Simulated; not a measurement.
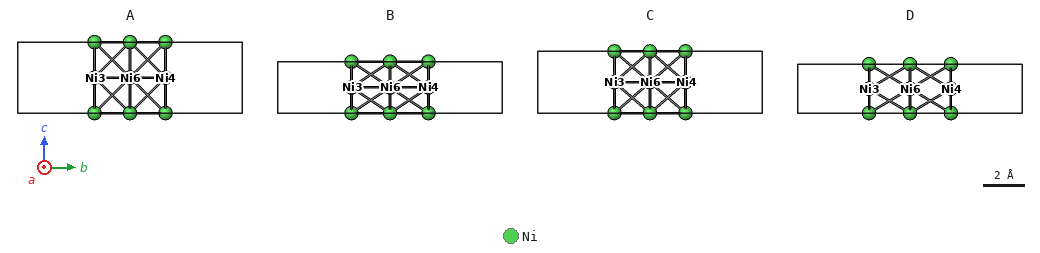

4 geometries from one relaxation of a wire of composition Ni, in shuffled order. A ball-and-stick model of the cell of the calculation, with the vacuum cut short, seen along the a axis.

Case: wire along [0 0 1], 8 atoms a period.

All numbers below come from DFT PBE, scalar-relativistic, plane waves, PAW. Settings: plane-wave cutoff 420 eV; k-point mesh 1 × 1 × 15; occupations gaussian; smearing width 0.05 eV; collinear spin; cell relaxed at fixed a, b, alpha, beta, gamma; force threshold 0.02 eV/Å; at most 45 steps.

Put them in the order of the run, from the start to the converged end.

A, C, B, D. They are steps 0, 3, 6, 11, at +2.305 eV per cell of the calculation, +1.370 eV per cell of the calculation, +0.354 eV per cell of the calculation relative to the last. The energy falls by 2.305 eV per cell of the calculation in 10 accepted moves (11 points after the start). Largest force component: 1.3 eV/Å at the start, 0.0058 eV/Å at the end. At 1 point the geometry stayed and the basis and grid were re-selected for the new cell (energy shift of 13.2 meV per cell of the calculation at most each time). The largest moves relative to the structure's centre, 0.39 Å, are those of Ni atoms. Along the periodic axis the drawn cell goes c 3.518 → 2.423 Å (−31.1 %). Among the contacts that change: Ni–Ni 3.518 → 2.423 Å, Ni–Ni 2.488 → 2.897 Å, Ni–Ni 2.488 → 2.845 Å, Ni–Ni 2.488 → 2.328 Å. Among the angles between lasting bonds that change: Ni–Ni–Ni 90.0° → 60.9°, Ni–Ni–Ni 90.0° → 61.6°, Ni–Ni–Ni 90.0° → 62.7°.

Limits of the set-up: the k-point mesh may be coarse for a cell with partly filled bands.

A run of the PBE cell relaxation behind this (8 atoms in its input) needed 6.5 min of wall time on 4 threads of Arm Neoverse V2, with a peak memory of 1.8 GiB. Launch command: `dft run input.yaml --threads 4 --pin off --max-ram 11264MiB --backend cpu --events-out ev --progress --plain --runs-dir out`. The host was shared, and the program was a development build.
